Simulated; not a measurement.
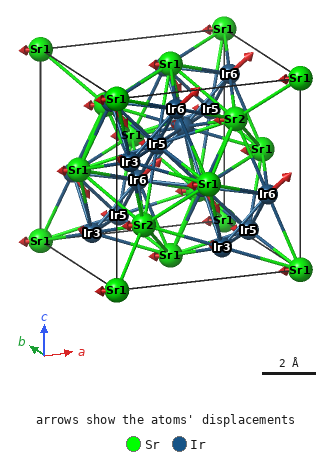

One vibrational mode of crystalline SrIr$_{2}$ at the zone centre. Displacements are drawn as red arrows; their common scale and sign are arbitrary. The picture is a ball-and-stick view of the conventional cell (4 times the calculation's cell), seen slightly off an axis. Lengths and directions refer to the drawn axes.

Computed with DFT LDA, scalar-relativistic, plane waves, PAW. Set-up: plane-wave cutoff 420 eV; k-point mesh 8 × 8 × 8; occupations fermi dirac; smearing width 0.15 eV; no spin polarisation.

The frequencies depend somewhat on the k-mesh and the smearing.

**What mode is this, and where does it lie in the spectrum?**

This is the T₁u mode (triply degenerate; one member of the set is drawn) at 56 cm⁻¹, the lowest optical level, infrared-active by symmetry. The kinetic energy is shared as Ir 89 %, Sr 11 %. The crystal is a metal, so free carriers screen the infrared response.

The LDA phonon run behind this took 4.2 min on 2 threads of Intel Xeon at 2.5 GHz (Skylake/Cascade Lake), with a peak memory of 2.4 GiB. The host was shared, so the time is rough. The program was a development build.
